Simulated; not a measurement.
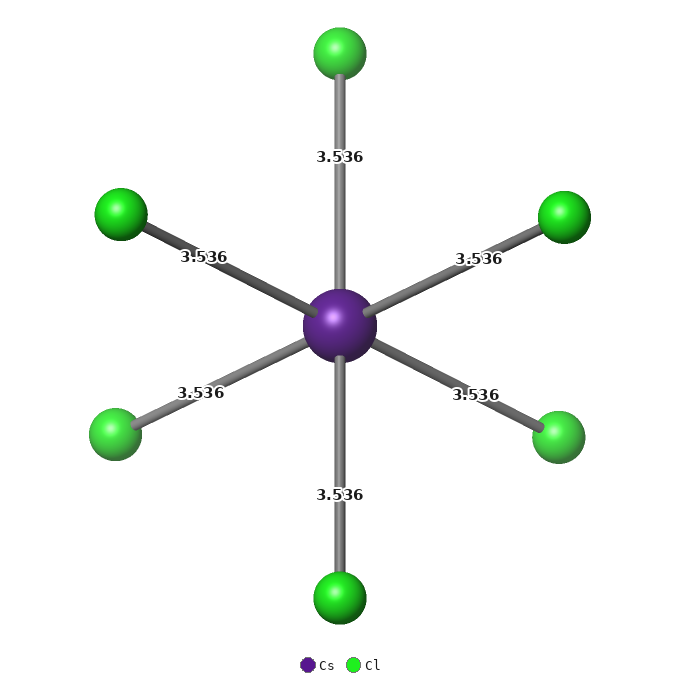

The surroundings of site Cs1 (at 0.000, 0.000, 0.000) in CsCl (Fm-3m, No. 225), with bond lengths in Å.

Origin of the cell: the geometry relaxed with DFT PBE, scalar-relativistic, plane waves, PAW.

```
CELL_PARAMETERS angstrom
7.07291 0.00000 0.00000
0.00000 7.07291 0.00000
0.00000 0.00000 7.07291
ATOMIC_POSITIONS crystal
Cs 0.00000 0.00000 0.00000
Cl 0.00000 0.00000 0.50000
Cs 0.00000 0.50000 0.50000
Cl 0.00000 0.50000 0.00000
Cs 0.50000 0.00000 0.50000
Cl 0.50000 0.00000 0.00000
Cs 0.50000 0.50000 0.00000
Cl 0.50000 0.50000 0.50000
```

Bond valence s = exp((R0 − d)/b), R0 fitted to published crystal structures with b = 0.37 Å; R0 in Å: Cs+–Cl 2.781.

Question: Calculate the bond-valence sum of Cs1 from the bonds drawn.

Answer: 6 × 0.130 = 0.78 v.u., against a formal valence of 1: underbonded (bonds long for this ion) by 0.22.

Question: And over the whole structure?

Answer:
| site | x, y, z | formal valence | bond-valence sum | difference |
| --- | --- | --- | --- | --- |
| Cs1 | 0.000, 0.000, 0.000 | +1 | 0.78 | -0.22 |
| Cl1 | 0.000, 0.000, 0.500 | −1 | 0.78 | -0.22 |

These sums include all anions within 5 Å. The global instability index (root mean square of the differences over all atoms) is 0.22 v.u.: above 0.2, which by the usual rule of thumb marks a strained structure, or a parameter that doesn't suit the bond. Cells relaxed with PBE tend to have slightly long bonds, which would lower such sums; a cell held at other lengths needn't follow.

Run time: the PBE cell relaxation behind this (8 atoms in its input) needed 24 s of wall time on one thread of Intel Xeon Platinum 8259CL (Skylake/Cascade Lake), with a peak memory of 0.6 GiB. The command was `dft run input.yaml --threads 1 --pin off --max-ram 2560MiB --backend cpu --events-out ev --progress --plain --runs-dir out`. The host was shared, so the time is rough. The program was a development build.
